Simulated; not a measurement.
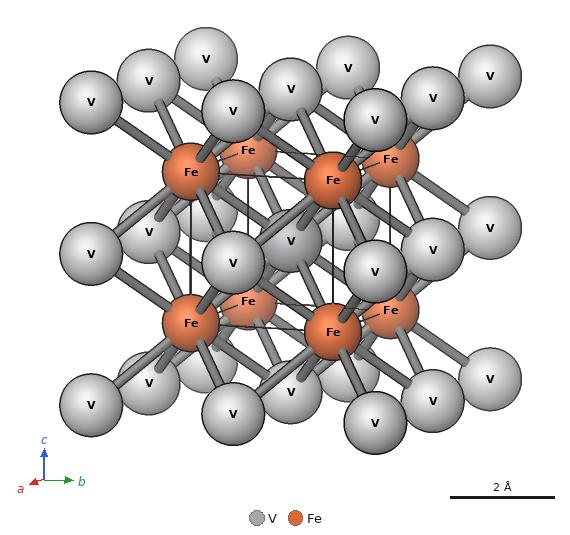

We look at a ball-and-stick model of the crystal slightly off an axis. Atoms at the boundary of the simulation cell (the box) are drawn once for each face, edge or corner they touch. Periodic images bonded to atoms of the box are shown as well, in fainter colours.

```yaml
crystal:
  lattice:
    - [2.95179, 0.00000, 0.00000]
    - [0.00000, 2.95179, 0.00000]
    - [0.00000, 0.00000, 2.95179]
  atoms:
    - { symbol: V, position: [0.50000, 0.50000, 0.50000] }
    - { symbol: Fe, position: [0.00000, 0.00000, 0.00000] }
```

Method used: DFT, PAW plane waves, PBE. It ran with a cutoff energy of 420 eV, an 11×11×11 sampling of the Brillouin zone, Fermi-Dirac smearing of 0.1 eV, no spin polarisation (a spin-restricted run, not always the ground state). The pressure of the cell is -17 GPa.

### What does a Bader analysis give?

V +0.80 e; Fe -0.80 e.

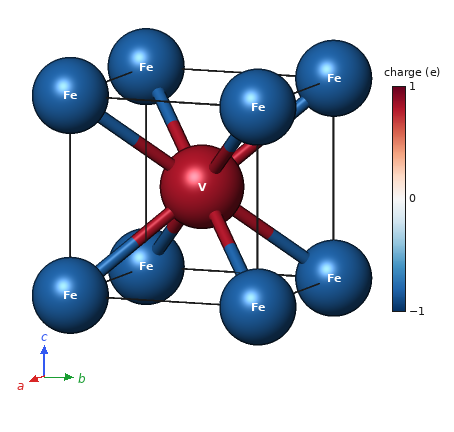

The atoms coloured by those charges.

Shown is a structure as deposited in the Crystallography Open Database, scaled to 104.4 % of the listed volume, as it stood before any relaxation. A calculation with the program used it as input.

At this level of theory the cell isn't at rest (stretched, at -17 GPa), so its distances can differ from those at equilibrium, the more so the softer the solid.

Time and hardware: the run behind this (2 atoms in its input) needed 14 s of wall time on one thread (processor not recorded). The program was a development build.
